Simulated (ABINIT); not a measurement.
**Single-point calculation of C**

System: C (Fd-3m, 2 atoms in the cell).
Method: Kohn-Sham DFT of a periodic cell, PBE, PseudoDojo NC SR PBE v0.4.1 standard, no spin polarisation (ABINIT 10.8.3).

The structure derives from an entry of the Crystallography Open Database.

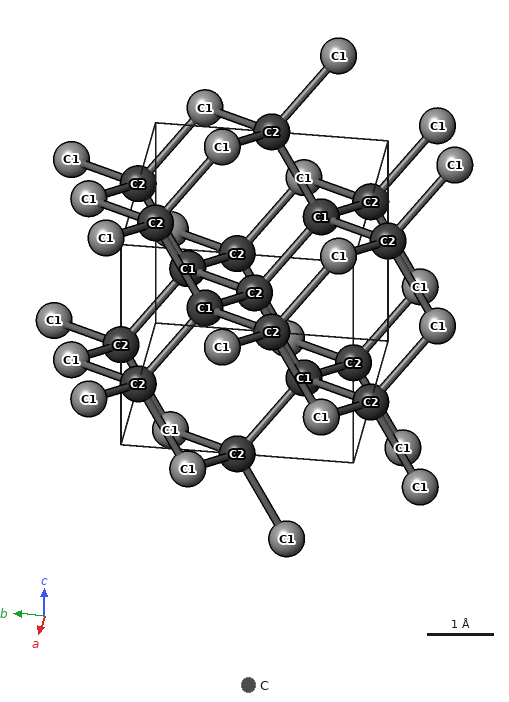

*The structure (ball-and-stick view of the cell 4 times as large as that of the calculation, set on its symmetry axes, seen at an oblique angle; neighbours outside the cell are drawn fainter; atoms are numbered from 1 in the order of the input).*

Near neighbours in the crystal (not all of them lie inside the picture): C has 4 C at 1.54 Å.

### The input
```
# Pseudopotentials
pp_dirpath "./"
pseudos "C.upf"

# Structure
acell 2.5220660407 2.5220660407 2.5220660407 Angstrom
rprim
     0.0000000000     0.7071067812     0.7071067812
     0.7071067812     0.0000000000     0.7071067812
     0.7071067812     0.7071067812     0.0000000000
ntypat 1
znucl 6
natom 2
typat 1 1
xred
     0.7500000000     0.7500000000     0.7500000000
     0.5000000000     0.5000000000     0.5000000000

# Plane-wave basis
ecut 31.0

# k points
kptopt 1
ngkpt 10 10 10
nshiftk 1
shiftk 0.0 0.0 0.0

# Exchange and correlation
ixc 11

# Bands and occupations
nband 8
occopt 3
tsmear 0.05 eV

# SCF cycle
nstep 100
tolvrs 1.0e-10

# Output
iomode 3
prtwf 0
prteig 0
prtebands 0
enunit 1
prtden 1
prtvha 1
prtvclmb 1
prtpot 1
prtelf 1
```

Launch command:
```bash
mpirun --bind-to none -np 4 abinit run.abi > log 2>&1
```

### Log
```
.Version 10.8.3 of ABINIT
 Symmetries : space group Fd -3 m (#227); Bravais cF (face-center cubic)
================================================================================
 Values of the parameters that define the memory need of the present run
     intxc =       0    ionmov =       0      iscf =       7    lmnmax =       4
     lnmax =       4     mgfft =      24  mpssoang =       2    mqgrid =    3001
     natom =       2  nloc_mem =       1    nspden =       1   nspinor =       1
    nsppol =       1      nsym =      48    n1xccc =    2501    ntypat =       1
    occopt =       3   xclevel =       2
       mpw =         642          nfft =       13824          nkpt =          47
================================================================================
================================================================================

--------------------------------------------------------------------------------
------------- Echo of variables that govern the present computation ------------
--------------------------------------------------------------------------------
 -outvars: echo values of preprocessed input variables --------
            acell      4.7660140884E+00  4.7660140884E+00  4.7660140884E+00 Bohr
              amu      1.20110000E+01
             ecut      3.10000000E+01 Hartree
           enunit           1
              ixc          11
         kptrlatt       10    0    0      0   10    0      0    0   10
          kptrlen      4.76601409E+01
            natom           2
            nband           8
            ngfft          24      24      24
             nkpt          47
            nstep         100
             nsym          48
           ntypat           1
           occopt           3
        prtebands           0
           prteig           0
           prtelf           1
           prtpot           1
         prtvclmb           1
           prtvha           1
            prtwf           0
            rprim      0.0000000000E+00  7.0710678120E-01  7.0710678120E-01
                       7.0710678120E-01  0.0000000000E+00  7.0710678120E-01
                       7.0710678120E-01  7.0710678120E-01  0.0000000000E+00
          spgroup         227
           tolvrs      1.00000000E-10
           tsmear      1.83746611E-03 Hartree
            typat      1  1
           xangst      2.6750550000E+00  2.6750550000E+00  2.6750550000E+00
                       1.7833700000E+00  1.7833700000E+00  1.7833700000E+00
            xcart      5.0551213218E+00  5.0551213218E+00  5.0551213218E+00
                       3.3700808812E+00  3.3700808812E+00  3.3700808812E+00
             xred      7.5000000000E-01  7.5000000000E-01  7.5000000000E-01
                       5.0000000000E-01  5.0000000000E-01  5.0000000000E-01
            znucl        6.00000

================================================================================

 chkinp: Checking input parameters for consistency.

================================================================================
== DATASET  1 ==================================================================

--- !DatasetInfo
iteration_state: {dtset: 1, }
dimensions: {natom: 2, nkpt: 47, mband: 8, nsppol: 1, nspinor: 1, nspden: 1, mpw: 642, }
cutoff_energies: {ecut:  31.0, pawecutdg:  -1.0, }
electrons: {nelect:   8.00000000E+00, charge:   0.00000000E+00, occopt:   3.00000000E+00, tsmear:   1.83746611E-03, }
meta: {optdriver: 0, ionmov: 0, optcell: 0, iscf: 7, paral_kgb: 0, }
...

 Exchange-correlation functional for the present dataset will be:
  GGA: Perdew-Burke-Ernzerhof functional - ixc=11
  J.P.Perdew, K.Burke, M.Ernzerhof, PRL 77, 3865 (1996)

 Real(R)+Recip(G) space primitive vectors, cartesian coordinates (Bohr,Bohr^-1):
 R(1)=  0.0000000  3.3700809  3.3700809  G(1)= -0.1483644  0.1483644  0.1483644
 R(2)=  3.3700809  0.0000000  3.3700809  G(2)=  0.1483644 -0.1483644  0.1483644
 R(3)=  3.3700809  3.3700809  0.0000000  G(3)=  0.1483644  0.1483644 -0.1483644
 Unit cell volume ucvol=  7.6551017E+01 bohr^3
 Angles (23,13,12)=  6.00000000E+01  6.00000000E+01  6.00000000E+01 degrees

 getcut: wavevector=  0.0000  0.0000  0.0000  ngfft=  24  24  24
         ecut(hartree)=     31.000   => boxcut(ratio)=   2.00914

--- Pseudopotential description ------------------------------------------------
- pspini: atom type   1  psp file is ./C.upf
12 -101130 1 -1 1248                          pspcod,pspxc,lmax,lloc,mmax
     nproj     2     2

   6.90154688E+01                                ecore*ucvol(ha*bohr**3)
--------------------------------------------------------------------------------

================================================================================

--- !BeginCycle
iteration_state: {dtset: 1, }
solver: {iscf: 7, nstep: 100, nline: 4, wfoptalg: 0, }
tolerances: {tolvrs: 1.00E-10, }
...

     iter   Etot(hartree)      deltaE(h)  residm     vres2
 ETOT  1  -12.019451134483    -1.202E+01 2.106E-01 2.353E+01
 ETOT  2  -12.034990415902    -1.554E-02 7.671E-03 7.791E-02
 ETOT  3  -12.035001168313    -1.075E-05 1.214E-04 2.220E-03
 ETOT  4  -12.035001434417    -2.661E-07 6.066E-06 3.021E-05
 ETOT  5  -12.035001436951    -2.534E-09 5.980E-07 5.317E-08
 ETOT  6  -12.035001436954    -2.583E-12 5.670E-08 1.428E-10
 ETOT  7  -12.035001436954    -1.528E-13 6.489E-09 6.308E-13

 At SCF step    7       vres2   =  6.31E-13 < tolvrs=  1.00E-10 =>converged.

 Compute ELF
--------------------------------------------------------------------------------

 Compute kinetic energy density

 Compute gradient of the electron density
 Electron Localization Function (ELF) [min:0;max:1]
)     Maximum=    9.4911E-01  at reduced coord.    0.6250    0.6250    0.6250
)     Minimum=    9.0700E-07  at reduced coord.    0.5000    0.5000    0.5000
   Integrated=    3.2849E+01

--------------------------------------------------------------------------------
 End of ELF section

 Cartesian components of stress tensor (hartree/bohr^3)
  sigma(1 1)=  1.37780956E-04  sigma(3 2)=  0.00000000E+00
  sigma(2 2)=  1.37780956E-04  sigma(3 1)=  0.00000000E+00
  sigma(3 3)=  1.37780956E-04  sigma(2 1)=  0.00000000E+00

--- !ResultsGS
iteration_state: {dtset: 1, }
comment   : Summary of ground state results
lattice_vectors:
- [  0.0000000,   3.3700809,   3.3700809, ]
- [  3.3700809,   0.0000000,   3.3700809, ]
- [  3.3700809,   3.3700809,   0.0000000, ]
lattice_lengths: [   4.76601,    4.76601,    4.76601, ]
lattice_angles: [ 60.000,  60.000,  60.000, ] # degrees, (23, 13, 12)
lattice_volume:   7.6551017E+01
convergence: {deltae: -1.528E-13, res2:  6.308E-13, residm:  6.489E-09, diffor: null, }
etotal    :  -1.20350014E+01
entropy   :   0.00000000E+00
fermie    :   4.82704777E-01
cartesian_stress_tensor: # hartree/bohr^3
- [  1.37780956E-04,   0.00000000E+00,   0.00000000E+00, ]
- [  0.00000000E+00,   1.37780956E-04,   0.00000000E+00, ]
- [  0.00000000E+00,   0.00000000E+00,   1.37780956E-04, ]
pressure_GPa:  -4.0537E+00
xred      :
- [  7.5000E-01,   7.5000E-01,   7.5000E-01,  C]
- [  5.0000E-01,   5.0000E-01,   5.0000E-01,  C]
cartesian_forces: # hartree/bohr
- [  1.99746335E-29,   0.00000000E+00,   0.00000000E+00, ]
- [ -1.99746335E-29,  -1.40129846E-45,   1.40129846E-45, ]
force_length_stats: {min:   1.99746335E-29, max:   1.99746335E-29, mean:   1.99746335E-29, }
...

 Integrated electronic density in atomic spheres:
 ------------------------------------------------
 Atom  Sphere_radius  Integrated_density
    1        2.00000          4.70149935
    2        2.00000          4.70149935
================================================================================

 ----iterations are completed or convergence reached----

 Mean square residual over all n,k,spin=   57.589E-12; max=  64.888E-10
 reduced coordinates (array xred) for    2 atoms
       0.750000000000      0.750000000000      0.750000000000
       0.500000000000      0.500000000000      0.500000000000
 rms dE/dt=  6.7316E-29; max dE/dt=  1.3463E-28; dE/dt below (all hartree)
    1       0.000000000000     -0.000000000000      0.000000000000
    2       0.000000000000      0.000000000000      0.000000000000

 cartesian coordinates (angstrom) at end:
    1      2.67505500001981     2.67505500001981     2.67505500001981
    2      1.78337000001321     1.78337000001321     1.78337000001321

 cartesian forces (hartree/bohr) at end:
    1      0.00000000000000     0.00000000000000     0.00000000000000
    2     -0.00000000000000    -0.00000000000000     0.00000000000000
 frms,max,avg= 1.1532360E-29 1.9974634E-29   0.000E+00  0.000E+00  0.000E+00 h/b

 cartesian forces (eV/Angstrom) at end:
    1      0.00000000000000     0.00000000000000     0.00000000000000
    2     -0.00000000000000    -0.00000000000000     0.00000000000000
 frms,max,avg= 5.9301780E-28 1.0271370E-27   0.000E+00  0.000E+00  0.000E+00 e/A
 length scales=  4.766014088376  4.766014088376  4.766014088376 bohr
              =  2.522066040700  2.522066040700  2.522066040700 angstroms
 Fermi (or HOMO) energy (eV) =  13.13507   Average Vxc (eV)= -13.43478
 Eigenvalues (   eV  ) for nkpt=  47  k points:
 kpt#   1, nband=  8, wtk=  0.00100, kpt=  0.0000  0.0000  0.0000 (reduced coord)
 -11.19702   10.30206   10.30206   10.30206   15.93640   15.93640   15.93640   23.61587
 prteigrs : prtvol=0 or 1, do not print more k-points.

--- !EnergyTerms
iteration_state     : {dtset: 1, }
comment             : Components of total free energy in Hartree
kinetic             :  8.45973073641554E+00
hartree             :  9.64972983191437E-01
xc                  : -4.33908677446470E+00
Ewald energy        : -1.27873442426047E+01
psp_core            :  9.01561743056920E-01
local_psp           : -4.67827442005256E+00
non_local_psp       : -5.56561462496016E-01
internal            : -1.20350014369541E+01
'-kT*entropy'       : -1.08088617558974E-18
total_energy        : -1.20350014369541E+01
total_energy_eV     : -3.27489072571893E+02
band_energy         :  3.85598498363775E-01
...

 Cartesian components of stress tensor (hartree/bohr^3)
  sigma(1 1)=  1.37780956E-04  sigma(3 2)=  0.00000000E+00
  sigma(2 2)=  1.37780956E-04  sigma(3 1)=  0.00000000E+00
  sigma(3 3)=  1.37780956E-04  sigma(2 1)=  0.00000000E+00

-Cartesian components of stress tensor (GPa)         [Pressure= -4.0537E+00 GPa]
- sigma(1 1)=  4.05365568E+00  sigma(3 2)=  0.00000000E+00
- sigma(2 2)=  4.05365568E+00  sigma(3 1)=  0.00000000E+00
- sigma(3 3)=  4.05365568E+00  sigma(2 1)=  0.00000000E+00

== END DATASET(S) ==============================================================
================================================================================

 -outvars: echo values of variables after computation  --------
            acell      4.7660140884E+00  4.7660140884E+00  4.7660140884E+00 Bohr
           etotal     -1.2035001437E+01
            fcart      1.9974633533E-29  0.0000000000E+00  0.0000000000E+00
                      -1.9974633533E-29 -1.4012984643E-45  1.4012984643E-45
            rprim      0.0000000000E+00  7.0710678120E-01  7.0710678120E-01
                       7.0710678120E-01  0.0000000000E+00  7.0710678120E-01
                       7.0710678120E-01  7.0710678120E-01  0.0000000000E+00
           strten      1.3778095617E-04  1.3778095617E-04  1.3778095617E-04
                       0.0000000000E+00  0.0000000000E+00  0.0000000000E+00
           xangst      2.6750550000E+00  2.6750550000E+00  2.6750550000E+00
                       1.7833700000E+00  1.7833700000E+00  1.7833700000E+00
             xred      7.5000000000E-01  7.5000000000E-01  7.5000000000E-01
                       5.0000000000E-01  5.0000000000E-01  5.0000000000E-01
 Calculation completed.
```

### Summary

- outcome: converged
- space group (tolerance 0.01 Å): Fd-3m (227)
- electrons treated: 8
- free energy: −327.4891 eV
- Fermi energy: 13.135 eV
- gap on the k-point mesh: 4.22 eV
- pressure: −4.05 GPa
- largest force (length of the vector): under 0.001 eV/Å
- hardware: 4 threads of Arm Neoverse V1, 24 GiB of memory available, shared host
- wall time: 1.9 s (CPU time 7.3 s)
- peak memory: 0.24 GiB

### Remarks

Points of doubt noted for this run: cutoff too low for stress.
